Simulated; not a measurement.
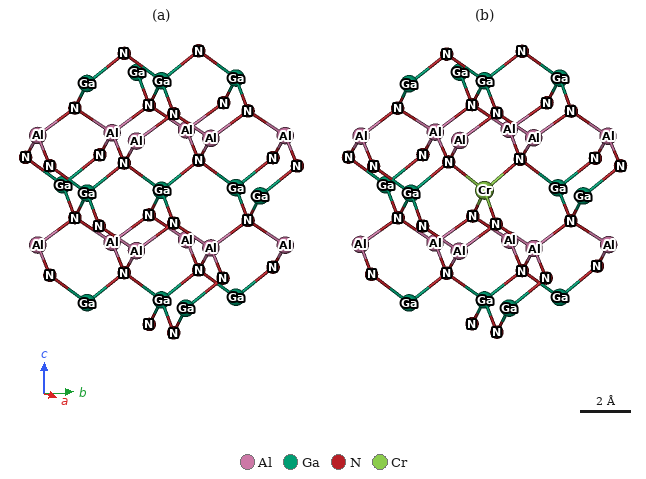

Left: perfect AlGaN₂. Right: the same region with one point defect, after relaxing the atoms in a supercell of 32 sites. A ball-and-stick model of the atoms within 6.0 Å of one point, in a slice 5.0 Å thick across the line of sight, seen slightly off an axis.

Theory: DFT PBE, scalar-relativistic, plane waves, PAW. Set-up: plane-wave cutoff 420 eV; k-point mesh 1 × 1 × 1; occupations gaussian; smearing width 0.01 eV; collinear spin. The cell is small and the k-mesh coarse, so the numbers are rough. The axes drawn are those of the host's conventional cell.

### What kind of defect was made?

A gallium atom is replaced by chromium.

The charge state of the cell is 0.

### How does the lattice respond?

In the host the Ga atom has 4 N at 1.97 Å; the Cr atom ends with 4 N at 1.95 Å. Of the host's atoms, a nitrogen atom moves furthest from its site, by 0.07 Å. The cell's net moment is 3.00 μB. Relaxing the atoms from the host's sites lowers the energy by 0.12 eV. At a tolerance of 0.02 Å the relaxed supercell has space group I-42m.

Wall-clock times with 32 atoms in the input, where recorded: PBE single point, 2.4 s; PBE relaxation, 24 s. They ran on 4 threads of Arm Neoverse N1. The times give a sense of scale, and aren't a controlled comparison. The machines were shared with other jobs. The program was a development build.
